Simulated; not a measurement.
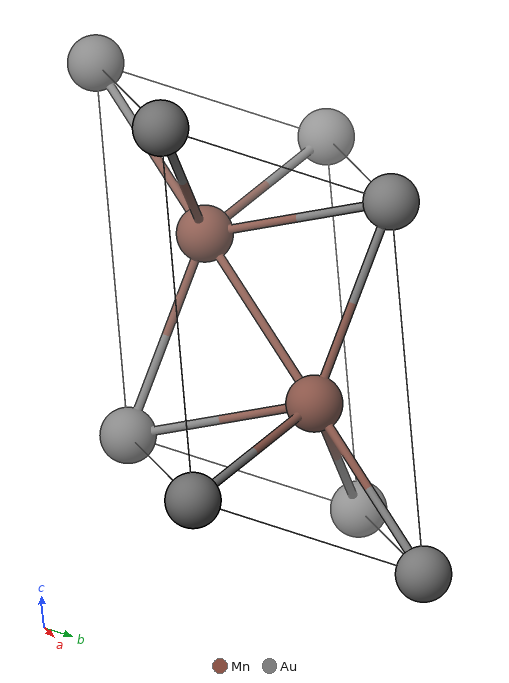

The crystal in a ball-and-stick representation, seen slightly off an axis. The box is the cell (the run's own, in a reduced setting); atoms on or close to its faces, edges and corners are drawn wherever they repeat.

```xyz
3
Lattice="0.0000 -3.3474 0.0000 3.3474 0.0000 0.0000 -1.6737 1.6737 4.2943" Properties=species:S:1:pos:R:3 pbc="T T T"
Mn    0.0000    0.0000    2.8600
Mn    1.6737   -1.6737    1.4343
Au    0.0000    0.0000    0.0000
```

Electronic-structure method: DFT, PAW plane waves, PBE0. Parameters: a cutoff energy of 420 eV, k-points about 0.53 Å⁻¹ apart, Fermi-Dirac smearing of 0.1 eV, collinear spins.

> What moments result, and how are they ordered?

In the lowest state found: antiferromagnetic (within this cell). Site moments: 1 Mn +4.3 μB and 1 Mn −4.3 μB. The net spin moment of the whole cell is 0.0 μB.

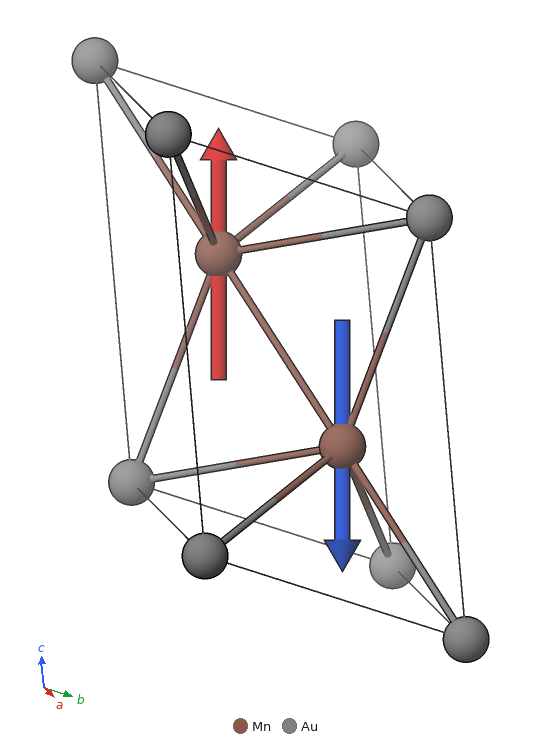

Arrows are the site magnetic moments above 0.25 μB; longer means larger, and red and blue are up and down (without spin-orbit coupling the axis itself is arbitrary).

About the cell: it is a structure as deposited in the Crystallography Open Database, scaled to 101.8 % of the listed volume, and it is unrelaxed. A calculation with the program used it as input.

At this level of theory the cell isn't at rest (compressed, at 4 GPa), so its distances can differ from those at equilibrium, the more so the softer the solid, and its magnetic state may change on relaxation.

Run time: the run behind this (3 atoms in its input) took 4.1 min of wall time on 2 threads (processor not recorded). The program was a development build.
